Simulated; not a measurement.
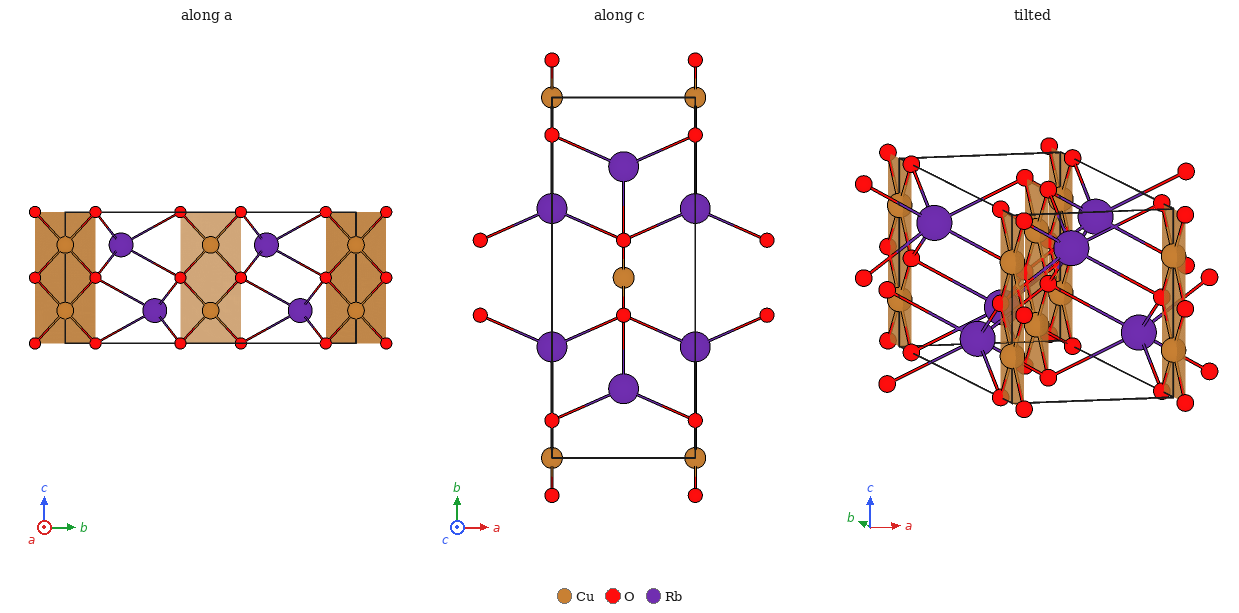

This polyhedral model is shown along the a axis, along the c axis and slightly off an axis. Atoms at the boundary of the conventional unit cell (the box) are drawn once for each face, edge or corner they touch. A few atoms beyond the faces are included.

Connected in the drawing: Cu–O up to 2.33 Å, O–Rb up to 3.53 Å (cut-off distances).

The composition is RbCuO$_{2}$.

**What does the coordination shell of O look like?**

Three Rb and two Cu in a distorted trigonal bipyramidal arrangement.

**How many neighbours does Rb have, and of what kind?**

Six O. Some metal-metal contacts may not be counted.

**Describe the connectivity.**

With all bonds counted the structure is a three-dimensional framework. Leaving out the bonds to Rb, what remains is CuO2 chains along [001].

**Name the polyhedra and say how they connect.**

The polyhedra are CuO4 squares; they share edges.

The cell started as a structure as deposited in the Crystallography Open Database. Earlier steps of the study may have refined or changed the cell and positions. It went into a calculation with the program.

At this level of theory the cell isn't at rest (stretched, at -5 GPa and forces up to 0.8 eV/Å), so its distances can differ from those at equilibrium, the more so the softer the solid.

The run behind this (8 atoms in its input) took 5.5 s of wall time on 2 threads of Arm Neoverse V2, with a peak memory of 0.54 GiB. Launch command: `dft run input.yaml --threads 2 --pin off --max-ram 5120MiB --backend cpu --events-out ev --progress --plain --runs-dir out`. The host was shared, so the time is rough. The program was a development build.
